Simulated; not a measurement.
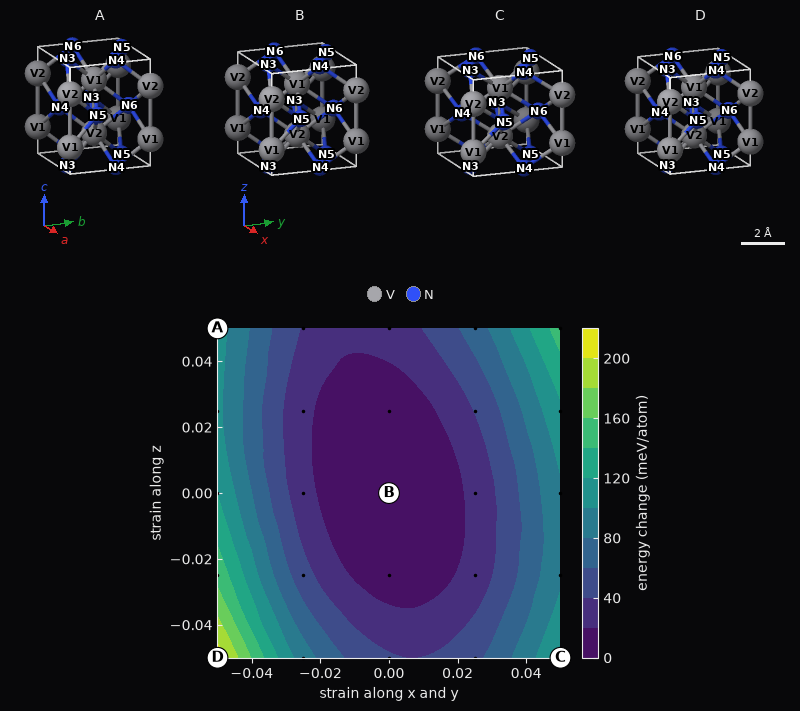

Crystalline VN2 (I4/mcm): the cell is strained equally along x and y and separately along z, with the atoms kept at their fractional coordinates. x, y and z are the Cartesian axes of the input. The map is interpolated between the computed points (dots). The lettered frames are marked on it. The picture is a ball-and-stick view of the conventional cell (2 times the calculation's cell), seen slightly off an axis. Lengths and directions refer to the drawn axes.

Level of theory: DFT PBE, scalar-relativistic, plane waves, PAW. Settings: plane-wave cutoff 420 eV; k-point mesh 16 × 16 × 16; occupations gaussian; smearing width 0.15 eV; no spin polarisation. Energies (free energies at the smearing named) are counted from the relaxed crystal.

Question: What does the map show?

Answer: In pairs of (strain along x and y; strain along z): the lowest computed point lies at (0.000, 0.000) (0.0 meV/atom), the highest at (−0.050, −0.050) (210.3 meV/atom). The valley is tilted: raising the in-plane strain is made harder by raising the strain along z. Over the ranges scanned the energy rises more along the first axis, the in-plane strain. The pressure runs from −34.9 GPa at (0.050, 0.050) to 70.3 GPa at (−0.050, −0.050). The frames lie at A (−0.050, 0.050): 107.9 meV/atom, B (0.000, 0.000): 0.0 meV/atom, C (0.050, −0.050): 119.7 meV/atom, D (−0.050, −0.050): 210.3 meV/atom.

Timing: 25 of the runs behind this (PBE single point; inputs of 6 atoms) needed 5 to 26 s of wall time each (median 5.9 s), on 1 to 2 threads of Intel Xeon 6975P-C (Granite Rapids) or Intel Xeon Platinum 8488C (Sapphire Rapids). Launch command of the longest: `dft run input.yaml --threads 1 --pin off --max-ram 2560MiB --backend cpu --events-out ev --progress --plain --runs-dir out`. The hosts were shared, so the times are rough. The program was a development build.
